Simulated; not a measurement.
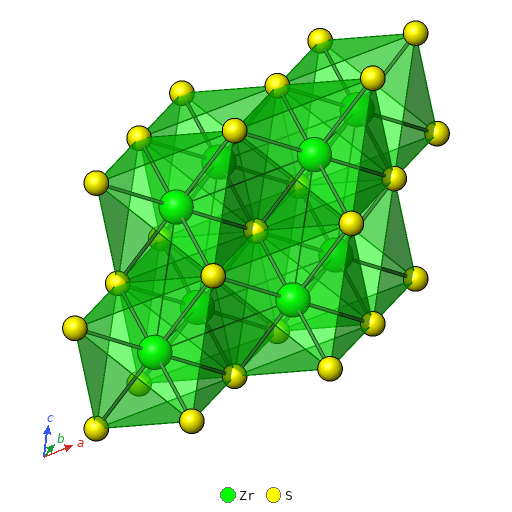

System: ZrS, space group Fm-3m (No. 225). The picture shows the cell.

Structure:
```xyz
2
Lattice="0.0000 2.6250 2.6250 2.6250 0.0000 2.6250 2.6250 2.6250 0.0000" Properties=species:S:1:pos:R:3 pbc="T T T"
Zr    0.0000    0.0000    0.0000
S     2.6250    2.6250    2.6250
```

Computed with an electronic-structure code: all atoms of one element of a crystal moved along a line, all else fixed, by plane-wave density functional theory with PAW datasets, free energies less that of the undisturbed cell, pressure positive in compression; scalar-relativistic. Level: PBEsol, no spin polarisation.

```json
{"setting": "wave cutoff", "value": "420 eV"}
{"setting": "k mesh", "value": "16×16×16"}
{"setting": "occupations", "value": "Gaussian"}
{"setting": "smearing width", "value": "0.15 eV"}
{"setting": "k shift", "value": "(0, 0, 0) (mesh steps)"}
{"setting": "start", "value": "as given"}
{"setting": "moved element", "value": "Zr"}
{"setting": "direction", "value": "(0, 0, -1) (Cartesian unit vector)"}
```

The points at displacement −0.225, −0.075, 0.15 and 0.3 follow from computed ones by symmetry.

What does the calculation give for the energy change, force along the direction (sum over moved atoms) and pressure against displacement? The displacement takes the values −0.3000, −0.2250, −0.1500, −0.0750, 0.0000, 0.0750, 0.1125, 0.1500, 0.1875, 0.2250, 0.2625, 0.3000 Å.

The energy rises on both sides of the starting structure, which is therefore a minimum along this path. The energy change is 0.2725 eV/cell at displacement −0.3000 Å and 0.2725 eV/cell at 0.3000 Å; the lowest computed point is at displacement 0.0000 Å (0.0000 eV/cell). The force along the direction (sum over moved atoms) falls from 2.30 eV/Å at displacement −0.3000 Å to −2.30 eV/Å at 0.3000 Å, and changes sign near 0.000 Å. The pressure goes from −0.817 GPa at displacement −0.3000 Å to −0.817 GPa at 0.3000 Å, not monotonically, with a low of −6.461 GPa at 0.0000 Å. The harmonic force constant k (E = k x²/2 near the start) is 4.33 eV/Å².

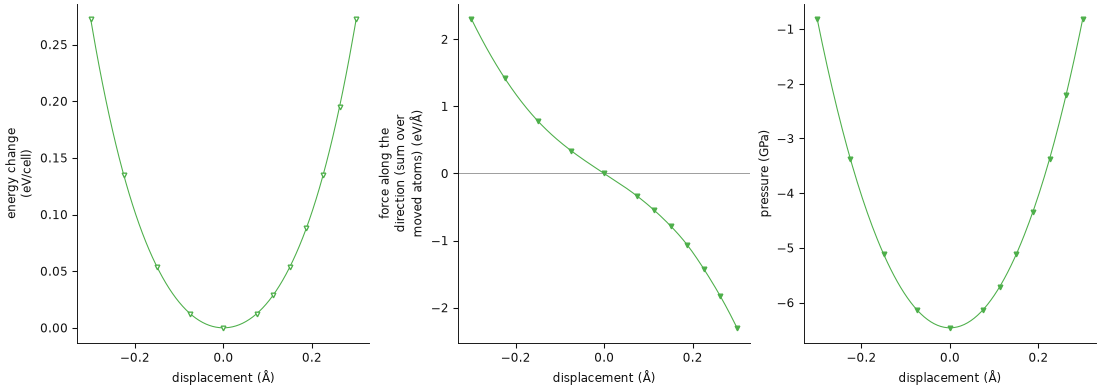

Caveats: reference crystal is not relaxed.

Run times: 8 of the runs behind this (PBEsol single point; inputs of 2 atoms) took 5.3 to 8.2 s of wall time each (median 7.4 s), on one thread of Arm Neoverse V1 (where recorded). Some hosts were shared, and the program was a development build.
